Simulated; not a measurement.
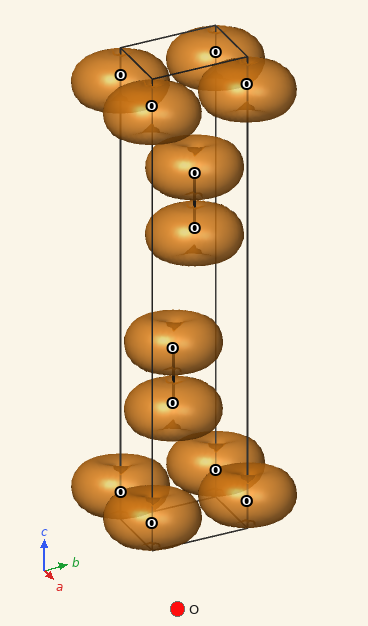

O. Isosurface of the magnetisation density (up minus down) at +0.04 e/Å³ (orange), seen slightly off an axis. Sticks mark near contacts.

Space group R-3m; changed on purpose from its base cell (strain +0.000 along x and y, +0.025 along z, atoms carried along); computed pressure about 6 GPa in this cell; spin-polarised.

Theory: DFT PBEsol, scalar-relativistic, plane waves, PAW.

In a PAW calculation such maps are meaningful between the atoms, not at the nuclei.

### Describe the spin distribution.

The largest spin moments sit on O: +0.5 μB (×6) in one cell of 6 atoms: parallel main moments (a ferromagnetic arrangement) in this solution. The cell of the calculation (2 atoms) carries 2.0 μB of net spin moment.

Timing: the PBEsol single point behind this (2 atoms in its input) took 35 s of wall time on one thread of virtual AMD Turin (Zen 5), with a peak memory of 0.54 GiB. The host was shared, and the program was a development build.
